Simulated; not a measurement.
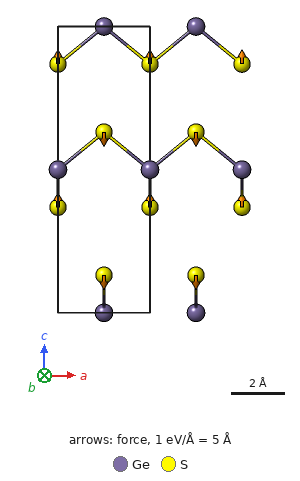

Starting geometry of crystalline GeS2 (set up in P4_2/nmc) with the computed forces as orange arrows. A ball-and-stick model of the cell of the calculation, repeated 2 × 1 × 1 with one cell outlined, seen along the b axis.

Case: relaxed again under DFT PBEsol, scalar-relativistic, plane waves, PAW.

The calculation used DFT PBEsol, scalar-relativistic, plane waves, PAW.

Input file:
```yaml
crystal:
  lattice:
    - [3.485796197, 0.0, 0.0]
    - [0.0, 3.485796197, 0.0]
    - [0.0, 0.0, 10.8432918955]
  atoms:
    - { symbol: Ge, position: [0.0, 0.0, 0.5] }
    - { symbol: Ge, position: [0.5, 0.5, 0.0] }
    - { symbol: S, position: [0.0, 0.5, 0.868658074] }
    - { symbol: S, position: [0.0, 0.5, 0.368658074] }
    - { symbol: S, position: [0.5, 0.0, 0.631341926] }
    - { symbol: S, position: [0.5, 0.0, 0.131341926] }
basis:
  ecutwfc: 420
kpoints:
  mp_grid: { grid: [8, 8, 4] }
hamiltonian:
  xc: pbesol
scf:
  occupations: { method: gaussian, width: 0.02 }
output:
  forces: true
  stress: true
  eigenvalues: true
relax:
  adjacent_minimum: "off"
  f_tol: 0.005
  max_steps: 50
  cell: { stress_tol: 0.05 }
```

Run as
```bash
dft run input.yaml --threads 1 --pin off --max-ram 2560MiB --backend cpu --events-out ev --progress --plain --runs-dir out
```

**Is this structure relaxed? If not, where do the atoms go?**

It isn't relaxed: the largest force vector, on S atoms, is 0.12 eV/Å. The atoms end up moving mostly along the starting forces (cosine between the two patterns 1.00). The largest moves relative to the cell, 0.033 Å, are those of S3, S4, S5 and S6. S3 goes along +c. Ge stays in place. The volume changes by +1.2 %, with a = b 3.486 → 3.471 Å (−0.4 %), c 10.843 → 11.068 Å (+2.1 %). Among the contacts that change: Ge1–S4 2.251 → 2.242 Å. The space group stays P4_2/nmc (No. 137). After 4 accepted moves (5 points after the start) the energy has fallen by 0.9 meV per atom. The largest force component goes from 0.12 to 0.00021 eV/Å. The pressure goes from −0.60 to 0.00 GPa. At 1 point the geometry stayed and the basis and grid were re-selected for the new cell (energy shift of less than 0.05 meV per atom at most each time). Cost: 85 s on 1 thread of Intel(R) Xeon(R) Platinum 8259CL CPU @ 2.50GHz (Skylake/Cascade Lake), with other jobs on the host, peak memory 0.52 GiB.
